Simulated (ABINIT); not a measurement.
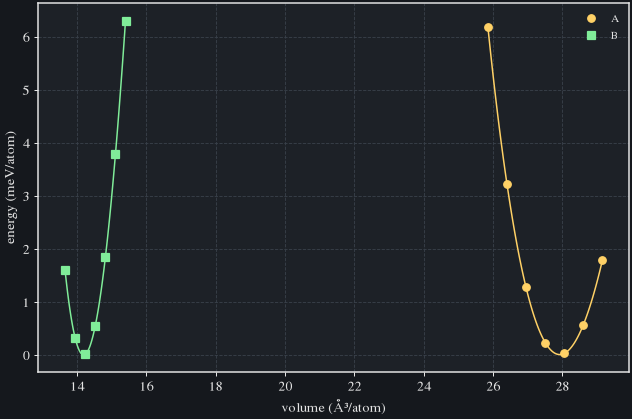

The figure compares two calculations of the energy against volume, each curve from its own zero. The first is for RbH, space group Fm-3m (No. 225).

The cell holds 2 atoms.

How it was computed, with ABINIT 10.8.3: plane-wave DFT, no spin polarisation; energies at scaled volumes of the given cell, shape and fractions fixed, counted from the fit's minimum, third-order Birch-Murnaghan fit. Level: PBE.

| setting | value |
| --- | --- |
| k mesh | 8×8×8 |
| occupations | Fermi–Dirac |
| smearing width | 0.05 eV |
| potentials | JTH PAW PBE v2.0 |
| wave cutoff | 680.3 eV |
| program settings | ecut fine grid 1278.94 eV |

In the second, Rb is replaced by Na on all its sites, which gives NaH in the same structure. The second calculation uses wave cutoff 1088.4554 eV and k mesh 9×9×9.

### Which of A and B is the second calculation, and what did the change do?

B. The equilibrium volume falls from 27.92 to 14.19 Å³/atom (−49 %) and the bulk modulus rises from 11.3 to 23.3 GPa (+106 %).

For both, limits of the calculation: pressures at fixed basis lie under the slope of the energies.

V0 and the bulk modulus come from third-order Birch–Murnaghan fits.

Of two timed runs behind this (PBE equation of state; inputs of 2 atoms), the shorter needed 96 s of wall time and the longer 3.1 min, on one thread of Arm Neoverse N1 or Arm Neoverse V2. Launch command: `abinit run.abi > log 2>&1`. The hosts were shared with other jobs.
